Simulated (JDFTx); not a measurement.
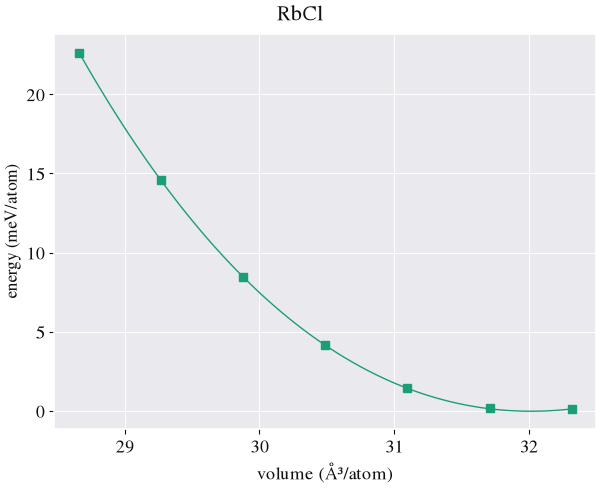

Method: plane-wave DFT, no spin polarisation; energies at scaled volumes of the given cell, shape and fractions fixed, counted from the fit's minimum, third-order Birch-Murnaghan fit (JDFTx 1.7.0 (patched build)). Level: PBE.

| setting | value |
| --- | --- |
| k mesh | 7×7×7 |
| occupations | Fermi–Dirac |
| smearing width | 0.05 eV |
| potentials | PseudoDojo SR PBE 0.5 standard |
| wave cutoff | 789.1 eV |
| density cutoff | 3157 eV |

Cell as given: a = 3.936 Å, b = 3.936 Å, c = 3.936 Å, α = 90.00°, β = 90.00°, γ = 90.00°; 2 atoms.

Caption: Energy against volume for RbCl, space group Pm-3m (No. 221).

A third-order Birch–Murnaghan fit gives V0 = 32.02 Å³/atom, B0 = 16.7 GPa and B′ = 4.8. The energy falls from 22.63 meV/atom at volume 28.66 Å³/atom to 0.14 meV/atom at 32.32 Å³/atom.

Limits of the calculation: empty levels loose; forces may be off by hundredths of eV/Å.
